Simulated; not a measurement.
Crystal: AlGaN2, coordinates from a relaxation with DFT PBEsol, scalar-relativistic, plane waves, PAW.

```
Al Ga N
1.0
     3.14668    0.00000    0.00000
    -1.57334    2.72510    0.00000
     0.00000    0.00000    5.09637
Al Ga N
1 1 2
Direct
  0.00000 0.00000 0.99953
  0.66667 0.33333 0.49720
  0.66667 0.33333 0.11256
  0.00000 0.00000 0.62711
```

**What does its first Brillouin zone look like, and which path through it is standard?**

It has a primitive hexagonal lattice (hP; extended symbol hP2). The zone is a hexagonal prism in its combinatorial type: 8 faces (6 with 4 edges, 2 with 6 edges), 18 edges, 12 vertices. Path: Γ–M–K–Γ–A–L–H–A | L–M | H–K.

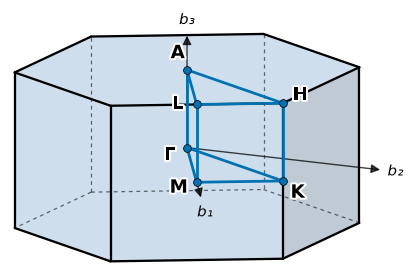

Labels and path follow the convention of Hinuma et al. (2017), as computed by seekpath; the arrows show the directions of the reciprocal primitive vectors b₁, b₂, b₃, in which coordinates are given; lengths include the factor 2π.

| point | k₁ | k₂ | k₃ | length of k (1/Å) |
| --- | --- | --- | --- | --- |
| Γ | 0 | 0 | 0 | 0.000 |
| A | 0 | 0 | 1/2 | 0.616 |
| K | 1/3 | 1/3 | 0 | 1.331 |
| H | 1/3 | 1/3 | 1/2 | 1.467 |
| M | 1/2 | 0 | 0 | 1.153 |
| L | 1/2 | 0 | 1/2 | 1.307 |

Timing: a run of the PBEsol cell relaxation behind this (4 atoms in its input) needed 37 s (wall time) on one thread of Arm Neoverse V2, with a peak memory of 0.39 GiB. Launch command: `dft run input.yaml --threads 1 --pin off --max-ram 2560MiB --backend cpu --events-out ev --progress --plain --runs-dir out`. The host was shared, and the program was a development build.
